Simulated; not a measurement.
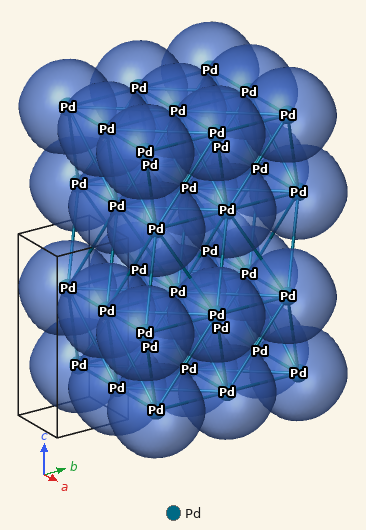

Figure. Pd. Isosurface of the valence electron density at 0.3 e/Å³ (blue), seen slightly off an axis. Sticks mark near contacts.

Space group P6₃/mmc; a structure from a database of computed crystals, not necessarily the ambient phase; changed on purpose from its base cell (volume × 1.06, shape and atoms relaxed); computed pressure about −8 GPa in this cell; spin-polarised.

All numbers below come from DFT PBE, scalar-relativistic, plane waves, PAW.

The density is the valence pseudo-density of a PAW calculation; it isn't the true density close to the nuclei.

### What does this surface tell about the bonding?

At this value the density breaks into separate islands; it holds about 90 % of the electrons treated as valence (semicore included). It bridges none of the near contacts. It is pinched off along the shortest Pd–Pd (2.83 Å) contacts. On the grid the lowest density along these lines, outside the cores, is 0.25 e/Å³ (Pd–Pd, 2.83 Å).

The PBE fixed-volume relaxation behind this (2 atoms in its input) took 1.7 min of wall time on one thread of Arm Neoverse N1. Launch command: `dft run input.yaml --threads 1 --pin off --max-ram 2560MiB --backend cpu --events-out ev --progress --plain --runs-dir out`. The host was shared, and the program was a development build.
